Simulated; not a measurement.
## Single-point calculation, with input and output: Ga₁₆O₂₅ (part 1 of 2)

System: Ga₁₆O₂₅ (defect cell, 41 atoms in the cell).
Method: DFT PBE, scalar-relativistic, plane waves, PAW, spin-polarised.

The structure derives from an entry of the Crystallography Open Database.

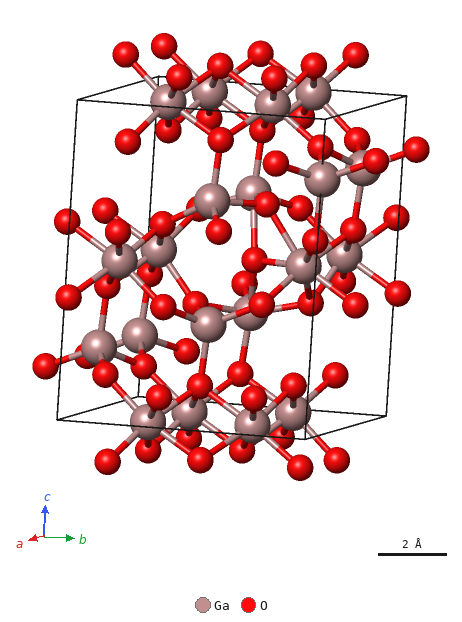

Figure 1. The input geometry (ball-and-stick view of the cell of the calculation, seen slightly off an axis; bonded neighbours outside the cell are drawn too). An atom can appear more than once, as a periodic image.

### Key numbers

| quantity | value |
| --- | --- |
| outcome | converged |
| electrons treated | 358 |
| free energy | −74720.3354 eV |
| Fermi energy | 9.190 eV |
| gap on the k-point mesh | 0.87 eV |
| net moment of the cell | 2.00 μB |
| integrated absolute moment | 2.20 μB |
| largest force (length of the vector) | 0.030 eV/Å |
| hardware | 4 threads of Intel Xeon (Granite Rapids), 32 GiB of memory available, shared host |
| wall time | 23 s (CPU time 90 s) |
| peak memory | 2.4 GiB |

### Remarks

Notes on the run: no lower state was ruled out. The mesh needn't hold the band edges, so the true gap of this method can differ. The k-point mesh may be coarse for a cell of this size, so the results may not be converged.

### The input
```yaml
crystal:
  lattice:
    - [0.0, -6.0742, -1.0e-06]
    - [4.721011, 1.51855, 5.630009]
    - [-7.492989, 1.51855, 5.630009]
  atoms:
    - { symbol: Ga, position: [0.1950443689, 0.4909760748, 0.3053075999] }
    - { symbol: Ga, position: [0.4461053097, 0.9876909469, 0.8059559656] }
    - { symbol: Ga, position: [0.6958476588, 0.4860812813, 0.3050831371] }
    - { symbol: Ga, position: [0.9483269128, 0.9869649724, 0.8079948409] }
    - { symbol: Ga, position: [0.049412487, 0.0066970933, 0.1944040374] }
    - { symbol: Ga, position: [0.3108834788, 0.5108757702, 0.6884789618] }
    - { symbol: Ga, position: [0.5486125446, 0.0056352499, 0.1938727685] }
    - { symbol: Ga, position: [0.8137370392, 0.5072120742, 0.7007285387] }
    - { symbol: Ga, position: [0.070127581, 0.8139281831, 0.497230473] }
    - { symbol: Ga, position: [0.3267626819, 0.3140400908, 0.9958977604] }
    - { symbol: Ga, position: [0.5795077584, 0.8156838512, 0.4997955076] }
    - { symbol: Ga, position: [0.8275982267, 0.3107863232, 0.9998893767] }
    - { symbol: Ga, position: [0.1714070298, 0.6805682359, 0.0034984899] }
    - { symbol: Ga, position: [0.4148950352, 0.1779104389, 0.5004109037] }
    - { symbol: Ga, position: [0.6678263101, 0.6794099091, 0.0007145303] }
    - { symbol: Ga, position: [0.9213030476, 0.1856549626, 0.5031162028] }
    - { symbol: O, position: [0.0250460584, 0.2218830575, 0.8846190069] }
    - { symbol: O, position: [0.5272413448, 0.2219823974, 0.884452989] }
    - { symbol: O, position: [0.240623833, 0.7448215758, 0.3548766832], spin: 0.35 }
    - { symbol: O, position: [0.7714038291, 0.7191372629, 0.3867621684] }
    - { symbol: O, position: [0.2240275907, 0.2686740101, 0.6200336014] }
    - { symbol: O, position: [0.7150477756, 0.2825226488, 0.6080095068] }
    - { symbol: O, position: [0.4718007158, 0.7715122818, 0.1152042668] }
    - { symbol: O, position: [0.9680344676, 0.7751127252, 0.1113259347], spin: 0.03 }
    - { symbol: O, position: [0.1400416102, 0.4482246575, 0.1081831145] }
    - { symbol: O, position: [0.3883691754, 0.9446832569, 0.605919191] }
    - { symbol: O, position: [0.6391186123, 0.4491674801, 0.1070046162] }
    - { symbol: O, position: [0.8887014631, 0.9548995587, 0.6087186799] }
    - { symbol: O, position: [0.1029447147, 0.0482080652, 0.3931280847], spin: 0.01 }
    - { symbol: O, position: [0.3569230495, 0.54433468, 0.8912927788] }
    - { symbol: O, position: [0.608164073, 0.0425942445, 0.3929457525] }
    - { symbol: O, position: [0.8656281847, 0.5423973599, 0.8977424644], spin: 0.01 }
    - { symbol: O, position: [0.0668937714, 0.6228885011, 0.6309878464] }
    - { symbol: O, position: [0.6069582694, 0.660355087, 0.6849353301], spin: 0.35 }
    - { symbol: O, position: [0.308571159, 0.113179018, 0.1239375242], spin: 0.04 }
    - { symbol: O, position: [0.8130165313, 0.1230376809, 0.1354412292] }
    - { symbol: O, position: [0.184444512, 0.8720652199, 0.8676343417] }
    - { symbol: O, position: [0.6904941237, 0.8887276077, 0.8823493002], spin: 0.06 }
    - { symbol: O, position: [0.4230518095, 0.341677587, 0.3408589886], spin: 0.28 }
    - { symbol: O, position: [0.9351242165, 0.3772286311, 0.3708576647] }
    - { symbol: O, position: [0.4032388445, 0.5611190116, 0.4899383457], spin: 0.7 }
magnetization:
  spin_polarized: true
basis:
  ecutwfc: 420
  fft_grid_basis: typed
kpoints:
  mp_grid: { grid: [2, 2, 1] }
hamiltonian:
  xc: pbe
  pseudopotentials: { kind: paw }
scf:
  occupations: { method: gaussian, width: 0.05 }
  n_extra_bands: 15
output:
  forces: true
  stress: false
  eigenvalues: true
  bader: false
  write_density: false
  volumetric_format: npy
  populations: true
  band_densities:
    - { e_range: [-1.03, -0.42] }
    - { e_range: [0.42, 1.03] }
    - { e_range: [0.4, 0.5] }
    - { e_range: [0.68, 0.77] }
  dos:
    e_range: [-30, 8]
    de: 0.02
    method: { smearing: { sigma: 0.03, scheme: gaussian } }
    projected: { site_lists: { Ga: [Ga], O: [O] } }
checkpoint:
  read: start.run
  write: ck
  compress: false
  write_wavefunctions: false
  write_every: 100000
```

Run as:
```bash
dft run input.yaml --threads 4 --pin off --max-ram 10240MiB --backend cpu --events-out ev --progress --plain --runs-dir out
```

### The program's output
```
Warning: the band count 194 (scf.n_extra_bands) hosts the net moment |M| = 1.8300 μB (N_el = 358) but caps the reachable moment at 2·n_bands − N_el = 30.0000 μB, below the 221 bands that the automatic rule leaves for it — a moment growing past the seed, or the majority channel's smearing tail, pins there with fewer empty majority states than that count leaves; raise or omit scf.n_extra_bands unless the cap is intended
Warning: checkpoint.read: spin seed differs: saved b906b968072d…, current 60aed3787770…; the loaded state replaces the seed-built initial guess (but the starting_ns of a DFT+U solve that opens without the state's occupation matrices), so the run may converge into the producing seed's basin, or, where the symmetry group that follows from this deck's starting moments and starting_ns does not hold the saved magnetisation, lose that magnetisation at its first build. Where atoms have moved since the state was saved, this difference can also decide whether moments are moved with them. A self-consistent run of this deck without the state starts from its starting moments and, under a DFT+U term, its starting_ns
scf.n_extra_bands = 15 over 179 filled bands (N_el = 358.0): the run solves 194 bands
Engine: dft, x86_64-unknown-linux-gnu
Pseudopotentials: kind: paw
Pseudopotential: Ga, paw, valence charge 13, recommended cutoff 420 eV (normal), Ga.paw
Pseudopotential: O, paw, valence charge 6, recommended cutoff 420 eV (normal), O.paw
Functional definition: PBE
  parameter kappa = 0.804
  parameter beta = 0.06672455060314922
  exchange = pbe_x(kappa = kappa, mu = beta*pi^2/3)
  correlation = pbe_c(beta = beta)
Crystal: 41 atoms, lattice volume = 417.692 Å³
Basis set: ecut = 420 eV, 8183 PW (Γ), exchange–correlation on 90×108×128 points (8 copies of the dense FFT grid, shifted against one another)
Bands: 194, of which v1, the nominal top of the filled ones, is band 179 counted from 1 (178 counted from 0)
Symmetry: 1 space group operations
Space group: P1 (ITA 1), of the structure as read, at distance tolerance 7.5e-5 Å
Magnetic group: BNS 1.1 (UNI 1), of the structure as read, at distance tolerance 7.5e-5 Å
k-points: 4
Non-local potential: Ga, projectors of the file, l = 0: 2, l = 1: 2, l = 2: 3, l = 3: 1
Non-local potential: O, projectors of the file, l = 0: 2, l = 1: 2, l = 2: 1
PAW form: soft (Blöchl's): semilocal exchange-correlation on the pseudo side does not see the compensation charge
PAW one-centre angular grid: Ga, 590 points (default); XC on 64 Gauss nodes
PAW one-centre angular grid: O, 110 points (default); XC on 64 Gauss nodes
Initial density: read from a saved state, or passed on in memory by an earlier SCF of this step, an earlier step, the calling program or the single point that the run made first
Stability of the state it starts from, as read at its close in the collinear treatment: not read negative (Ritz values of 1 − χ₀K, real part plus size of imaginary part, from 0.83 to 0.84, by its mixing steps under no symmetry); its run was given moments
Starting moments: Σ|m| = 1.83 μB on 9 of 41 sites; this step starts from the density that it was given
Initial wavefunctions: pseudopotential atomic-orbital guess
Functional: x = pbe(κ = 0.804, μ = 0.2195149727645171), c = pbe(β = 0.06672455060314922)
iter 1 solved again at ethr=5.38e-8 eV; its pass at ethr=3.10e-3 eV (dr2=1.93e-4 eV) is discarded
SCF iter   1: F=—  HF=-74720.335595 eV  |F-HF|=—  |Δ(HF+E_count)|=         —  Δρ=1.65e-6 (↑1.38e-6 ↓1.65e-6)  dr2=2.45e-8  dr2_m=3.35e-9  M=2.000 μB ∫|m|=2.202 μB  β_m=0.30  ethr=5.38e-8  ⟨swp⟩=3.4  Hψ=10241  notcnv=0
eigensolver tolerance schedule: the retry pair's looser diagonalisation over-reported the residual by 7873.76 of it (diagonalisation noise at 0.16 of the residual, at the tolerance the schedule requests for it); recorded, not acted on — ethr = c·dr2/N_el stays at c = 1.0e-1
preconditioner: auto → Resta (q_TF=auto, 2.659 Å⁻¹)  ε∞=6.1  [insulator: Δε(μ)=0.866 eV  Ē_g=15.177 eV  σ=0.050 eV  W_gap=1.00  n_scr=128 (ndim 8)  ℏωp=34.4 eV  f_vac=0.009  D(μ)=0.00/eV (n_scr^D=0)  ε∞_Penn≈6.1]
spin=Collinear: Resta preconditioning applied to the charge; magnetization (m = ρ↑ − ρ↓) channel mixes plain (no charge-response kernel on spin).
SCF iter   2: F=—  HF=-74720.335407 eV  |F-HF|=—  |Δ(HF+E_count)|=   1.88e-4  Δρ=1.00e-6 (↑1.00e-6 ↓8.79e-7)  dr2=8.61e-9  dr2_m=1.44e-9  M=2.000 μB ∫|m|=2.202 μB  β_m=0.44  ethr=6.83e-12  ⟨swp⟩=6.5  Hψ=5887  notcnv=0
SCF iter   3: F=-74720.335407 eV  HF=-74720.335407 eV  |F-HF|=2.62e-9  |Δ(HF+E_count)|=   5.12e-9  Δρ=5.98e-7 (↑5.03e-7 ↓5.98e-7)  dr2=3.90e-9  dr2_m=4.75e-10  M=2.000 μB ∫|m|=2.202 μB  ethr=2.40e-12  ⟨swp⟩=1.0  Hψ=4017  notcnv=0
SCF 1 converged in 3 iterations: F = -74720.335407 eV  dr2 = 3.90e-9
  greatest PAW one-centre occupation: 0.998 electrons in one spin orbital (limit 2), on the Ga atom at site 10 (counted from 0), in its partial waves of l = 2
NSCF: frozen V_eff on 4 k-points
SCF converged after 3 iterations
Magnetization: 2.0000 μB (180.0000 up, 178.0000 down)
Absolute magnetization: 2.2018 μB (∫|ρ↑−ρ↓|, with the PAW one-centre terms)
Spin contamination: 0.0089 ħ² per cell (⟨S²⟩ above its minimum at these occupations)
Per-site moments (μB) at R_I (Å): [(0.003929948381323175, 0.7603489428648285), (7.494039287039996e-6, 0.7572136450105819), (-9.277519676489037e-5, 0.7582131899947091), (-0.00013325471343728933, 0.7564220933331368), (-0.00020628536953173294, 0.7561622011492118), (-0.0009977925850195451, 0.7672453565875991), (-5.390209964765564e-5, 0.7569508103685478), (0.0008696941634302337, 0.7540043169729974), (-0.0008186750882037098, 0.7971290870477103), (-9.427775907547286e-6, 0.8033324231476467), (-0.0009910372962759176, 0.798497710826646), (0.00011348104486736753, 0.7939148305645727), (-7.802374177084236e-5, 0.800815986568602), (-0.0004936643779049858, 0.8017580924660893), (0.0006054343791796249, 0.801154031250809), (0.00012110188284786817, 0.7939123162482541), (0.0011443137621265365, 0.7564220933331368), (0.0015722930764334882, 0.7572136450105819), (0.3475252022670254, 0.7865415636672757), (-0.004314000761962102, 0.7582131899947091), (0.003671233167792895, 0.7672453565875991), (-0.0015798609726150878, 0.7540043169729974), (0.0021905408293102745, 0.7569508103685478), (0.026296230778199526, 0.7561622011492118), (2.6360071545972216e-5, 0.7662913213763655), (-0.003202116820924681, 0.777415689844255), (0.001817739920186167, 0.768005726718247), (0.00010518893403331124, 0.7713767315393308), (0.0100368208881621, 0.7720374744316928), (-0.0012290820518903469, 0.7859210719331172), (0.004120253724881138, 0.7718068528300482), (0.013489166774448481, 0.7636026877868545), (0.0029971595831996658, 0.7565619316864802), (0.34802122236730565, 0.7662752177549252), (0.042175793817463676, 0.7611779648170162), (0.003173087937088507, 0.7599645398471935), (0.0018128058587372378, 0.7584058386012816), (0.05781133319780222, 0.7607045943303358), (0.2769127593814981, 0.7719798226606348), (0.002233875094646279, 0.7582817801956692), (0.7005047169181158, 0.8182863092465129)]
Free energy (F): -74720.335407 eV
Harris-Foulkes:  -74720.335407 eV  (|F-HF|=2.62e-9)
Internal energy: -74720.335407 eV  (E = F + TS)
E sigma→0 (E₀):  -74720.335407 eV
Fermi energy:    9.189752 eV
--- Per-component energies (eV) ---
  E_band       = -273.994733
  E_kinetic    = 6263.799422
  E_local      = -35999.505715  (includes V_loc(G=0)·N_el)
  E_nonlocal   = 8137.418019
  E_hartree    = 16157.125732
  E_xc         = -2925.881759
  E_vxc        = -3258.251439  (∫ρ·V_xc dr)
  E_paw        = -35929.064908  (= ΣΔE_a)
  E_vpaw       = -7731.765466  (= ΣTr[D̂ρ^β])
  E_aug_tail   = 0.059768  (compensation charges beyond the density's cutoff)
  E_ewald      = -30424.285967
  E_smearing   = -0.000000  (= −TS)
  E_closure    = 0.000000  (closes the sum)
  Σ components = -74720.335407   (vs F -74720.335407, Δ=0.00e0)
--- Forces (eV/Å), atoms counted from 1 ---
  atom   1  Ga     0.00977235    -0.01657974     0.00809748
  atom   2  Ga     0.00250464    -0.00082574    -0.01396075
  atom   3  Ga    -0.00145594     0.01967863     0.00868262
  atom   4  Ga    -0.00390829    -0.00401516    -0.01105009
  atom   5  Ga    -0.00017884     0.00258251    -0.00570814
  atom   6  Ga    -0.00405557     0.00739811     0.01604348
  atom   7  Ga    -0.01144263     0.00206291    -0.00949919
  atom   8  Ga     0.00533364     0.00039675     0.00929289
  atom   9  Ga    -0.01560599    -0.01768766     0.01839491
  atom  10  Ga     0.00852714     0.00182996    -0.00643580
  atom  11  Ga    -0.00328434     0.00453686    -0.00773796
  atom  12  Ga     0.00140644    -0.00155555    -0.00203464
  atom  13  Ga     0.01582825    -0.00134197    -0.00528878
  atom  14  Ga    -0.00834852     0.00824346     0.01688832
  atom  15  Ga     0.00021147     0.00117280    -0.00130048
  atom  16  Ga    -0.01206169    -0.00582344    -0.00792685
  atom  17  O      0.00173330     0.00152673     0.00413376
  atom  18  O      0.00147524     0.00151524     0.00355072
  atom  19  O      0.00308602     0.00085498    -0.00661062
  atom  20  O      0.00832375    -0.00014152    -0.00151360
  atom  21  O     -0.00066751     0.00154656    -0.00044166
  atom  22  O     -0.00416277    -0.00780944    -0.00321914
  atom  23  O     -0.00642137    -0.00099808     0.00329063
  atom  24  O      0.00211164     0.00539238    -0.00381747
  atom  25  O     -0.00339631    -0.00647352    -0.00196870
  atom  26  O      0.00356228     0.00271446    -0.00339518
  atom  27  O     -0.00223665    -0.00067613     0.00387350
  atom  28  O      0.00650202     0.00169130    -0.00621276
  atom  29  O      0.00781046     0.00730356     0.00875128
  atom  30  O      0.00198064    -0.00269463     0.00305629
  atom  31  O     -0.00049745    -0.00979815    -0.00395426
  atom  32  O     -0.00511262    -0.00437345    -0.00177783
  atom  33  O     -0.00180813     0.00320534    -0.00248663
  atom  34  O     -0.00796950     0.00780304    -0.00699982
  atom  35  O      0.00316826     0.00216144     0.00360242
  atom  36  O      0.00121858    -0.00084722     0.00263585
  atom  37  O      0.00276060     0.00347461     0.00705835
  atom  38  O     -0.00632979     0.00266784    -0.00008776
  atom  39  O      0.01333665     0.00639948    -0.01435542
  atom  40  O     -0.00568256    -0.00341697    -0.00209646
  atom  41  O      0.00396663    -0.01110479     0.01252863
  max |Σ_I F_I| component: 6.47e-6 eV/Å
--- Band table (eV; the first three rows and the last of 8) ---
```
